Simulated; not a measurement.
## Run report: AlAs, single-point calculation

System: AlAs (4 atoms in the cell).
Method: DFT, PBEsol, plane waves, PAW.

The structure derives from a Materials Project entry.

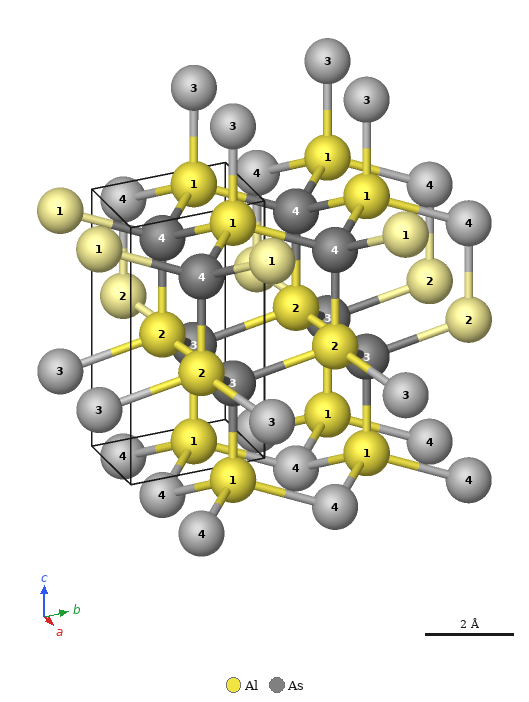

The structure (ball-and-stick view of the cell of the calculation, repeated 2 × 2 × 1, seen slightly off an axis; neighbours outside the cell are drawn fainter; atoms are numbered from 1 in the order of the input).

**Input**
```yaml
crystal:
  lattice:
    - [4.1624898141, 0.0, 0.0]
    - [-2.081244907, 3.604821922, 0.0]
    - [0.0, 0.0, 6.0515806]
  atoms:
    - { symbol: Al, position: [0.3333333333, 0.6666666667, 0.000683] }
    - { symbol: Al, position: [0.6666666667, 0.3333333333, 0.500683] }
    - { symbol: As, position: [0.3333333333, 0.6666666667, 0.375317] }
    - { symbol: As, position: [0.6666666667, 0.3333333333, 0.875317] }
basis:
  ecutwfc: 420
kpoints:
  mp_grid: { grid: [12, 12, 4] }
hamiltonian:
  xc: pbesol
scf:
  occupations: { method: gaussian, width: 0.05 }
  convergence: { dr2_threshold: -1.0e-06 }
  max_iter: 100
output:
  forces: true
  eigenvalues: true
  stress: true
```

Launched with:
```bash
dft run input.yaml --threads 1 --pin off --max-ram 2560MiB --backend cpu --events-out ev --progress --plain --runs-dir out
```

**Log**
```
Error: invalid value for `scf.convergence.dr2_threshold`: must be finite and > 0; got -0.000001 eV
```

**What the run reported**

| quantity | value |
| --- | --- |
| outcome | refused by the program |
| space group (tolerance 0.01 Å) | P6₃mc (186) |
| hardware | 1 thread of Intel Xeon @ 2.90GHz (Ice Lake), 192 GiB of memory available, shared host |

**Diagnosis**

The input was spoiled on purpose: a threshold that can't be met (`scf.convergence.dr2_threshold`). The program refused the input: “invalid value for `scf.convergence.dr2_threshold`: must be finite and > 0; got -0.000001 eV”

Cost: the run behind this (4 atoms in its input) lasted 0.03 s of wall time on one thread of Intel Xeon Platinum 8375C (Ice Lake). The machine was shared, and the program was a development build.
